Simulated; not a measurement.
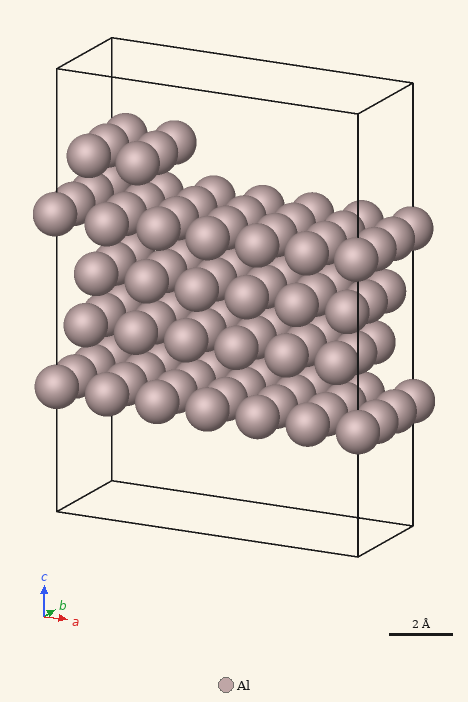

Figure 1. The structure as given in the input (spheres-only view of the 1 × 3 repeat of the cell, with the vacuum cut short, seen slightly off an axis).

Run report: Al, single-point calculation

Al (slab, 26 atoms in the cell), computed with DFT, PBEsol, plane waves, PAW, no spin polarisation.

The structure derives from an entry of the Crystallography Open Database. Some settings of this run were made unusual or wrong on purpose.

The input
```yaml
crystal:
  lattice:
    - [13.62935635, 0.0, 0.0]
    - [-1.1357797, 1.96722814, 0.0]
    - [0.0, 0.0, 17.01888191]
  atoms:
    - { symbol: Al, position: [0.0, 0.0, 0.0705099199] }
    - { symbol: Al, position: [0.0555555556, 0.6666666668, 0.1794900801] }
    - { symbol: Al, position: [0.1103595731, 0.3310787194, 0.288381132] }
    - { symbol: Al, position: [0.1666666667, 1.0e-10, 0.0705099199] }
    - { symbol: Al, position: [0.2222222222, 0.6666666666, 0.1794900801] }
    - { symbol: Al, position: [0.2782844101, 0.3348532304, 0.2886910709] }
    - { symbol: Al, position: [0.3333333333, -1.0e-10, 0.0705099199] }
    - { symbol: Al, position: [0.3888888889, 0.6666666667, 0.1794900801] }
    - { symbol: Al, position: [0.44450236, 0.3335070801, 0.2871317474] }
    - { symbol: Al, position: [0.5, 1.0, 0.0705099199] }
    - { symbol: Al, position: [0.5555555556, 0.6666666668, 0.1794900801] }
    - { symbol: Al, position: [0.6106098614, 0.3318295843, 0.2872438255] }
    - { symbol: Al, position: [0.6666666667, 1.0e-10, 0.0705099199] }
    - { symbol: Al, position: [0.7222222222, 0.6666666666, 0.1794900801] }
    - { symbol: Al, position: [0.7763220996, 0.3289662988, 0.2867460268] }
    - { symbol: Al, position: [0.8333333333, 0.9999999999, 0.0705099199] }
    - { symbol: Al, position: [0.8888888889, 0.6666666667, 0.1794900801] }
    - { symbol: Al, position: [0.9443805964, 0.3331417892, 0.2878857345] }
    - { symbol: Al, position: [0.9949292684, 0.9847878053, 0.3987950615] }
    - { symbol: Al, position: [0.1658872258, 0.9976616774, 0.3942220996] }
    - { symbol: Al, position: [0.3369236022, 1.0107708065, 0.400301129] }
    - { symbol: Al, position: [0.5006128088, 1.0018384264, 0.3965464294] }
    - { symbol: Al, position: [0.665229059, 0.9956871771, 0.3968857812] }
    - { symbol: Al, position: [0.8303413127, 0.9910239381, 0.3962880905] }
    - { symbol: Al, position: [0.0641878181, 0.6925634544, 0.501859842] }
    - { symbol: Al, position: [0.2269143656, 0.6807430968, 0.5022135829] }
basis:
  ecutwfc: 420
kpoints:
  mp_grid: { grid: [2, 12, 1] }
hamiltonian:
  xc: pbesol
scf:
  occupations: { method: gaussian, width: 0.1 }
  max_iter: 50
output:
  forces: true
  eigenvalues: true
efield:
  axis: 3
  dipole_correction: true
  ramp_width: 0.04
```

Launch command:
```bash
dft run input.yaml --threads 4 --pin off --max-ram 11264MiB --backend cpu --events-out ev --progress --plain --runs-dir out
```

Output
```
Engine: dft, x86_64-unknown-linux-gnu
Pseudopotentials: kind: paw
Pseudopotential: Al, paw, valence charge 3, recommended cutoff 420 eV (normal), Al.paw
Functional definition: PBEsol
  exchange = pbesol_x
  correlation = pbesol_c
Crystal: 26 atoms, lattice volume = 456.311 Å³
Basis set: ecut = 420 eV, 8925 PW (Γ), exchange–correlation on 192×32×240 points (8 copies of the dense FFT grid, shifted against one another)
Bands: 65, of which v1, the nominal top of the filled ones, is band 39 counted from 1 (38 counted from 0)
Symmetry: 2 space group operations
Space group: Pm (ITA 6), of the structure as read, at distance tolerance 7.7e-5 Å
k-points: 11 of 24 (time reversal used)
Non-local potential: Al, projectors of the file, l = 0: 2, l = 1: 2, l = 2: 1
PAW form: soft (Blöchl's): semilocal exchange-correlation on the pseudo side does not see the compensation charge
PAW frozen core: Al, regenerated for the run's functional, and the local potential with it (the file was generated under x = pbe(κ = 0.804, μ = 0.2195149727645171), c = pbe(β = 0.06672455060314922))
PAW one-centre angular grid: Al, 110 points (default); XC on 64 Gauss nodes
Initial density: superposition of atomic densities (neutral atoms: chi_scale 0, normalization atom), corrected by the library's trained network
Initial wavefunctions: pseudopotential atomic-orbital guess
Functional: x = pbesol(κ = 0.804, μ = 0.12345679012345678), c = pbesol(β = 0.046)
SCF iter   1: F=—  HF=-13563.358451 eV  |F-HF|=—  |Δ(HF+E_count)|=         —  Δρ=6.06e-3  dr2=3.35e0  ethr=1.77e-3  p=-0.168 e·Å  D=-6.65e-2 V/Å  ΔV_dip=1.13 eV  dr2_dipole=2.96e0  V_vac-E_F(+/−)=4.39/3.28 eV  ⟨swp⟩=12.9  Hψ=6043  notcnv=0  defer=67
efield: sawtooth ramp at fractional position 0.7664 (placed from the atoms, in the widest stretch of the axis that holds none; the zero of the levels goes with the place), width 0.0400; the density the first Hamiltonian is built on has a dipole p = -0.168 e·Å; the dipole correction subtracts the counter field D = -6.65e-2 V/Å, which shifts the + side's vacuum level by +1.13 eV against the − side's; the planar-averaged density in the ramp window peaks in size at 5.1e-4 e/Å³
preconditioner: auto → LDOS  [metal: Δε(μ)=0.049 eV  Ē_g=8.917 eV  σ=0.100 eV  W_gap=0.26  n_scr=64 (ndim 8)  ℏωp=15.4 eV  f_vac=0.370  D(μ)=8.53/eV (n_scr^D=54)  β→1.0]
SCF iter   2: F=—  HF=-13563.204370 eV  |F-HF|=—  |Δ(HF+E_count)|=   1.54e-1  Δρ=3.01e-3  dr2=1.23e-1  ethr=1.77e-3  p=-0.036 e·Å  D=-1.42e-2 V/Å  ΔV_dip=0.24 eV  dr2_dipole=6.46e-4  V_vac-E_F(+/−)=4.12/3.88 eV  ⟨swp⟩=2.0  Hψ=876  notcnv=0  defer=193
SCF iter   3: F=—  HF=-13563.191654 eV  |F-HF|=—  |Δ(HF+E_count)|=   1.27e-2  Δρ=1.63e-3  dr2=5.95e-2  ethr=1.57e-4  p=-0.016 e·Å  D=-6.41e-3 V/Å  ΔV_dip=0.11 eV  dr2_dipole=1.19e-2  V_vac-E_F(+/−)=4.08/3.97 eV  ⟨swp⟩=3.2  Hψ=1342  notcnv=0  defer=199
SCF iter   4: F=—  HF=-13563.181518 eV  |F-HF|=—  |Δ(HF+E_count)|=   1.01e-2  Δρ=4.74e-4  dr2=1.06e-2  ethr=7.63e-5  p=-0.007 e·Å  D=-2.73e-3 V/Å  ΔV_dip=0.05 eV  dr2_dipole=7.07e-3  V_vac-E_F(+/−)=4.08/4.04 eV  ⟨swp⟩=2.7  Hψ=926  notcnv=0  defer=199
SCF iter   5: F=—  HF=-13563.180652 eV  |F-HF|=—  |Δ(HF+E_count)|=   8.67e-4  Δρ=1.46e-4  dr2=8.44e-4  ethr=1.36e-5  p=0.001 e·Å  D=3.84e-4 V/Å  ΔV_dip=-0.01 eV  dr2_dipole=4.34e-4  V_vac-E_F(+/−)=4.08/4.08 eV  ⟨swp⟩=2.7  Hψ=931  notcnv=0  defer=199
SCF iter   6: F=—  HF=-13563.180585 eV  |F-HF|=—  |Δ(HF+E_count)|=   6.63e-5  Δρ=4.39e-5  dr2=2.65e-5  ethr=1.08e-6  p=0.005 e·Å  D=1.92e-3 V/Å  ΔV_dip=-0.03 eV  dr2_dipole=7.21e-7  V_vac-E_F(+/−)=4.07/4.11 eV  ⟨swp⟩=2.6  Hψ=963  notcnv=0  defer=199
SCF iter   7: F=—  HF=-13563.181179 eV  |F-HF|=—  |Δ(HF+E_count)|=   5.94e-4  Δρ=1.53e-5  dr2=2.52e-6  ethr=3.40e-8  p=0.006 e·Å  D=2.20e-3 V/Å  ΔV_dip=-0.04 eV  dr2_dipole=1.11e-8  V_vac-E_F(+/−)=4.07/4.11 eV  ⟨swp⟩=3.2  Hψ=1500  notcnv=0  defer=195
SCF iter   8: F=—  HF=-13563.181180 eV  |F-HF|=—  |Δ(HF+E_count)|=   4.06e-7  Δρ=6.09e-6  dr2=4.26e-7  ethr=3.23e-9  p=0.006 e·Å  D=2.28e-3 V/Å  ΔV_dip=-0.04 eV  dr2_dipole=3.01e-10  V_vac-E_F(+/−)=4.07/4.11 eV  ⟨swp⟩=3.1  Hψ=1210  notcnv=0  defer=195
SCF iter   9: F=-13563.181180 eV  HF=-13563.181180 eV  |F-HF|=1.34e-8  |Δ(HF+E_count)|=   1.52e-8  Δρ=2.10e-6  dr2=4.28e-8  ethr=1.28e-10  p=0.006 e·Å  D=2.30e-3 V/Å  ΔV_dip=-0.04 eV  dr2_dipole=2.71e-9  V_vac-E_F(+/−)=4.07/4.11 eV  ⟨swp⟩=26.6  Hψ=6945  notcnv=0
WARN: efield: at this solve's end the planar-averaged density reaches 2.51e-4 e/Å³ inside the ramp window [0.7076, 0.8651] (bound 1e-5 e/Å³); the window's nearer edge stands 3.50 Å from this solve's nearest atom along the axis. Its work functions, free energy, forces, stress, dipole, levels and responses can be off, and this figure does not tell by how much. The cell may have no vacuum along `efield.axis`. A short vacuum, a low `basis.ecutwfc` or `basis.ecutrho_ratio` and negative occupations (`scf.occupations.method`) can put density there. See the manual's quickstart, § The vacuum guard
SCF 1 converged in 9 iterations: F = -13563.181180 eV  dr2 = 4.28e-8
  greatest PAW one-centre occupation: 0.585 electrons in one spin orbital (limit 2), on the Al atom at site 13 (counted from 0), in its partial waves of l = 0
```

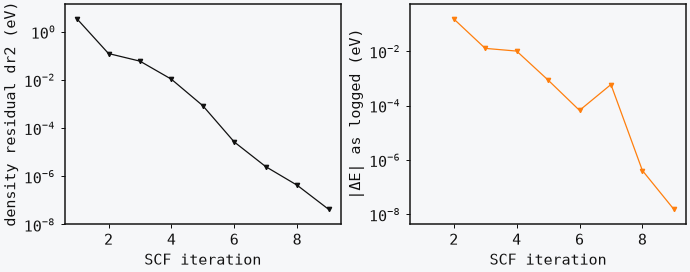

Figure 2. Convergence of the self-consistent field: density residual dr2 and size of the energy change against the SCF iteration. The residual falls at every step.

```
SCF converged after 9 iterations
Free energy (F): -13563.181180 eV
Harris-Foulkes:  -13563.181180 eV  (|F-HF|=1.34e-8)
Internal energy: -13563.135653 eV  (E = F + TS)
E sigma→0 (E₀):  -13563.158416 eV
Entropy (-TS):   -0.045527 eV (-1.751 meV/atom)
Fermi energy:    6.066533 eV
Dipole field:    D = 0.002351 V/Å  (p = 0.005929 e·Å, saw-weighted, corrected)
Work function:   Φ+ = 4.0732 eV (in doubt: plateau slope 2.1e-2 eV/Å)   Φ− = 4.1134 eV (in doubt: plateau slope 2.6e-2 eV/Å)
Levels:          The Fermi level and band energies are counted from a zero that moves with the ramp; work functions are not
Vacuum region:   at the solve's end the planar-averaged density reaches 2.51e-4 e/Å³ inside the ramp window [0.7076, 0.8651] (bound 1e-5 e/Å³)
--- Per-component energies (eV) ---
  E_band       = 11.244183
  E_kinetic    = 911.577187
  E_local      = -15109.449625  (includes V_loc(G=0)·N_el)
  E_nonlocal   = 373.461678
  E_hartree    = 7438.430366
  E_xc         = -1139.939362
  E_vxc        = -900.118040  (∫ρ·V_xc dr)
  E_paw        = -11876.853291  (= ΣΔE_a)
  E_vpaw       = -141.180488  (= ΣTr[D̂ρ^β])
  E_aug_tail   = -0.000106  (compensation charges beyond the density's cutoff)
  E_efield     = 0.000007  (sawtooth field / dipole correction)
  E_vefield    = 0.099907  (∫n·V_field dr)
  E_ewald      = 5839.139878
  E_core_change = 0.497615  (= ΣΔE_core)
  E_smearing   = -0.045527  (= −TS)
  E_closure    = -0.000000  (closes the sum)
  Σ components = -13563.181180   (vs F -13563.181180, Δ=0.00e0)
--- Forces (eV/Å), atoms counted from 1 ---
  atom   1  Al     0.06910516     0.03989788    -6.16315155
  atom   2  Al     0.08135137     0.04696824    -0.22615050
  atom   3  Al    -0.13341825    -0.07702906    -0.27296004
  atom   4  Al     0.01625418     0.00938436    -6.23377336
  atom   5  Al    -0.03065089    -0.01769630     0.05344349
  atom   6  Al     0.13852157     0.07997547     0.44228408
  atom   7  Al    -0.06809520    -0.03931478    -6.09945914
  atom   8  Al    -0.09460531    -0.05462040    -0.28944131
  atom   9  Al    -0.14506542    -0.08375356     0.81465257
  atom  10  Al     0.11463966     0.06618724    -6.15444263
  atom  11  Al     0.05446384     0.03144472    -0.50037105
  atom  12  Al     0.06183912     0.03570283     0.50564793
  atom  13  Al    -0.05673786    -0.03275762    -6.25350231
  atom  14  Al    -0.12931836    -0.07466199    -0.46110761
  atom  15  Al     0.18656579     0.10771381     0.67489426
  atom  16  Al     0.03288131     0.01898403    -6.15702257
  atom  17  Al     0.05064348     0.02923903    -0.21788973
  atom  18  Al    -0.21346070    -0.12324159     0.54700239
  atom  19  Al    -0.51797944    -0.29905557     1.39729558
  atom  20  Al     0.44457047     0.25667288     0.23853401
  atom  21  Al     0.83493105     0.48204767     2.13342610
  atom  22  Al     0.14201703     0.08199357     5.82673489
  atom  23  Al     0.09140360     0.05277190     5.93131652
  atom  24  Al    -0.08703421    -0.05024922     5.86165592
  atom  25  Al    -4.22156924    -2.43732415     7.46745139
  atom  26  Al     3.37872885     1.95071002     7.13476579
  max |Σ_I F_I| component: 1.67e-4 eV/Å
--- Band table (eV; the first three rows and the last of 11) ---
  k-point 0: bands = ["-9.7575", "-8.7683", "-8.6960", "-8.2945", "-7.3877", "-7.1313", "-6.2708", "-5.6986", "-5.6541", "-5.0894", "-4.8184", "-4.1984", "-4.1725", "-3.7155", "-2.4720", "-1.8767", "-1.5398", "-1.3480", "-1.2177", "-0.8734", "-0.6011", "0.0247", "0.3685", "0.5590", "1.0027", "1.3479", "1.5224", "1.5701", "2.5232", "2.9176", "3.0666", "3.9496", "4.3587", "4.5366", "5.1377", "5.5169", "5.6562", "5.8891", "6.0053", "6.1545", "7.0594", "7.1871", "7.4425", "7.7449", "8.1424", "8.4363", "8.7864", "8.9029", "8.9417", "9.1878", "9.4500", "9.5067", "9.6179", "10.4033", "10.4654", "10.6661", "10.7748", "11.4196", "11.7336", "11.8602", "11.8884", "12.0357", "12.2347", "12.3692", "12.5735"]
  k-point 1: bands = ["-9.4963", "-8.9803", "-8.1289", "-7.9036", "-7.4747", "-6.6062", "-6.4215", "-5.9863", "-5.1300", "-4.8317", "-4.5169", "-4.2987", "-3.5674", "-3.0485", "-2.5897", "-2.1123", "-1.7208", "-1.3729", "-0.8346", "-0.6060", "-0.3926", "0.2409", "0.6022", "0.9216", "1.0899", "1.6065", "1.7063", "2.2744", "2.4825", "2.7772", "3.5542", "4.1657", "4.3717", "4.7956", "4.9611", "5.2637", "5.5550", "5.8539", "6.2130", "6.5807", "7.0149", "7.4257", "7.8103", "7.8916", "8.0694", "8.3910", "8.5866", "9.1031", "9.4140", "9.5562", "9.7049", "9.8272", "10.0554", "10.3236", "10.5237", "10.7000", "10.9174", "11.1180", "11.3498", "11.4865", "11.7510", "11.9931", "12.1404", "12.3144", "12.4880"]
  k-point 2: bands = ["-8.7359", "-8.7003", "-7.4642", "-7.0837", "-6.6841", "-6.6649", "-5.7782", "-5.2006", "-4.9645", "-4.5751", "-3.5940", "-3.0952", "-2.7859", "-2.7497", "-2.3757", "-1.5879", "-1.3553", "-1.1297", "-0.4674", "-0.2831", "0.6618", "0.8987", "0.9699", "1.3676", "1.5832", "2.2571", "2.4880", "2.7584", "3.0139", "3.7865", "3.9738", "4.0775", "4.3166", "5.2079", "5.3854", "5.8251", "5.8798", "6.1266", "6.4087", "6.8890", "7.0070", "7.2864", "7.7044", "8.0657", "8.2080", "8.3809", "8.6843", "8.9828", "9.2232", "9.2981", "9.5971", "10.0208", "10.1750", "10.2700", "10.3048", "10.3748", "10.5063", "10.8659", "10.8950", "11.1914", "11.3686", "11.7358", "11.8860", "12.0455", "12.1884"]
  k-point 10: bands = ["-3.0512", "-3.0437", "-2.2044", "-2.1620", "-2.1201", "-2.1116", "-1.7379", "-1.6890", "-1.0224", "-0.9019", "-0.7799", "-0.7393", "-0.0662", "0.0247", "0.4220", "0.6068", "0.6355", "0.6840", "1.2472", "1.3001", "1.6225", "1.7668", "1.9943", "2.2629", "2.4477", "2.5932", "2.6248", "2.6328", "3.7406", "3.7635", "4.2131", "4.3479", "4.8388", "4.8815", "4.8980", "4.9378", "5.2868", "5.3323", "5.5776", "5.6117", "5.9664", "6.0132", "6.2574", "6.4229", "6.5781", "6.6881", "7.0466", "7.1349", "7.4222", "7.5908", "7.6640", "7.7354", "7.8174", "7.8914", "7.9981", "8.0090", "8.6873", "8.7547", "9.2297", "9.3258", "9.4703", "9.5131", "10.2262", "10.2815", "10.3709"]
```

Outcome

| quantity | value |
| --- | --- |
| outcome | converged |
| electrons treated | 78 |
| free energy | −13563.1812 eV |
| Fermi energy | 6.067 eV |
| gap on the k-point mesh | none (metallic) |
| largest force (length of the vector) | 8.918 eV/Å |
| hardware | 4 threads of Intel Xeon (Sapphire Rapids), 32 GiB of memory available, shared host |
| wall time | 6.5 s (CPU time 25 s) |
| peak memory | 1 GiB |

What went wrong

The input was spoiled on purpose: a lattice far too small (`crystal.lattice`). The atoms are squeezed together and the pressure is enormous. The program still converged; that alone doesn't make its numbers results for the intended system. The program warns: the density in the vacuum is higher than it should be, so vacuum levels may be off.
